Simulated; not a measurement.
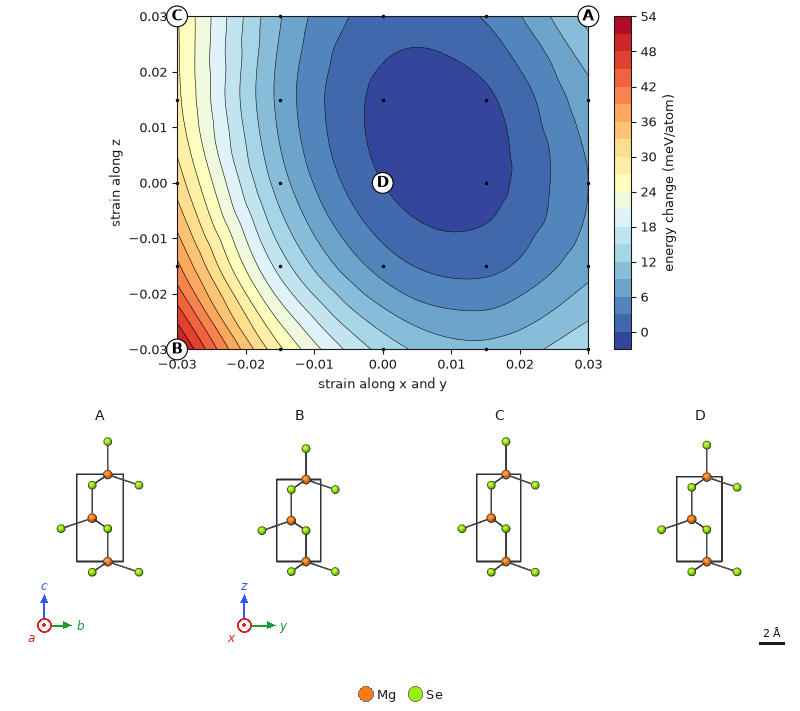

A scan of crystalline MgSe (P6_3mc): the cell is strained equally along x and y and separately along z, with the atoms kept at their fractional coordinates. x, y and z are the Cartesian axes of the input. The map is interpolated between the computed points (dots). The lettered frames are marked on it. The picture is a ball-and-stick view of the cell of the calculation, repeated 2 × 1 × 1 with one cell outlined, seen along the a axis.

Computed with DFT PBE, scalar-relativistic, plane waves, PAW. Set-up: plane-wave cutoff 420 eV; k-point mesh 6 × 6 × 4; occupations gaussian; smearing width 0.05 eV; no spin polarisation. Energies (free energies at the smearing named) are counted from the cell as listed in its source, which wasn't relaxed.

> Describe the energy landscape.

In pairs of (strain along x and y; strain along z): the lowest computed point lies at (0.015, 0.000) (−1.1 meV/atom), the highest at (−0.030, −0.030) (52.2 meV/atom). The valley is tilted: raising the in-plane strain is made harder by raising the strain along z. Over the ranges scanned the energy rises more along the first axis, the in-plane strain. The pressure runs from −2.6 GPa at (0.030, 0.030) to 6.6 GPa at (−0.030, −0.030). The frames lie at A (0.030, 0.030): 13.0 meV/atom, B (−0.030, −0.030): 52.2 meV/atom, C (−0.030, 0.030): 27.3 meV/atom, D (0.000, 0.000): 0.0 meV/atom.

Time and hardware: 25 of the runs behind this (PBE single point; inputs of 4 atoms) needed 2.3 to 2.8 s of wall time each (median 2.6 s), on one thread (processor not recorded). The program was a development build.
